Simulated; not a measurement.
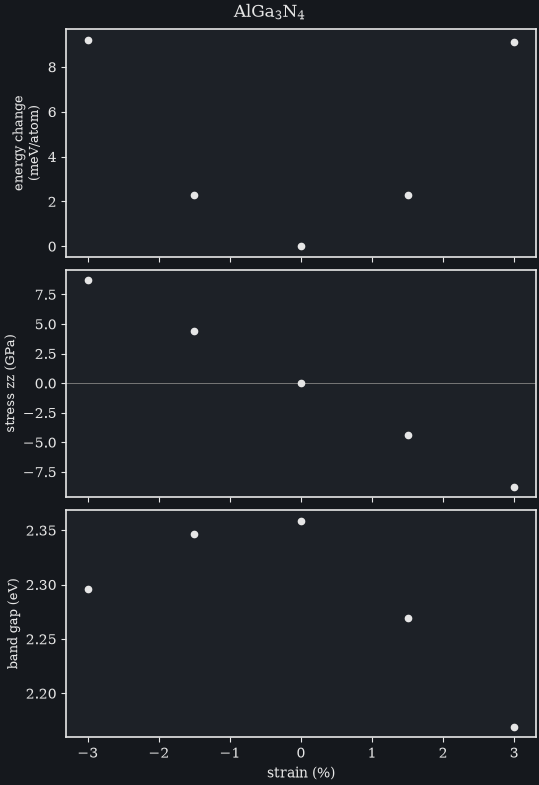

Plotted: energy change, stress zz and band gap against strain for AlGa₃N₄, space group Pm (No. 6).

Cell as given: a = 5.142 Å, b = 3.165 Å, c = 5.478 Å, α = 90.00°, β = 90.04°, γ = 90.00°; 8 atoms.

Method: energy, stress and cell of a relaxed crystal along a series of strains, atoms and what the cell freedom names relaxed within the symmetry; stress is positive in compression; plane waves with PAW datasets, Γ-centred k mesh; energies extrapolated to zero smearing. Level: PBEsol, no spin polarisation.

wave cutoff 420 eV; k mesh 6×8×6; occupations Gaussian; smearing width 0.02 eV; strain kind uniaxial along c; cell freedom lengths a and b free, angles held.

Is the given structure stable along this path?

Yes: the energy rises on both sides of the starting structure, which is therefore a minimum along this path.

What does the stress zz do across the range?

It falls from 8.71 GPa at strain −3.0 % to −8.75 GPa at 3.0 %, and changes sign near 0.0 %.

Does the gap close anywhere in the range?

It stays open and runs from 2.296 eV at strain −3.0 % to 2.169 eV at 3.0 %, with its largest value, 2.359 eV, at 0.0 %.

Wall time of the runs with 8 atoms in the input: PBEsol single point, 10 s on 2 threads of Intel Xeon Platinum 8375C (Ice Lake); PBEsol cell relaxation (4 runs), 94 s to 2.5 min each on 2 threads of Intel Xeon Platinum 8259CL (Skylake/Cascade Lake). The times give a sense of scale, and aren't a controlled comparison. The hosts were shared, and the program was a development build.
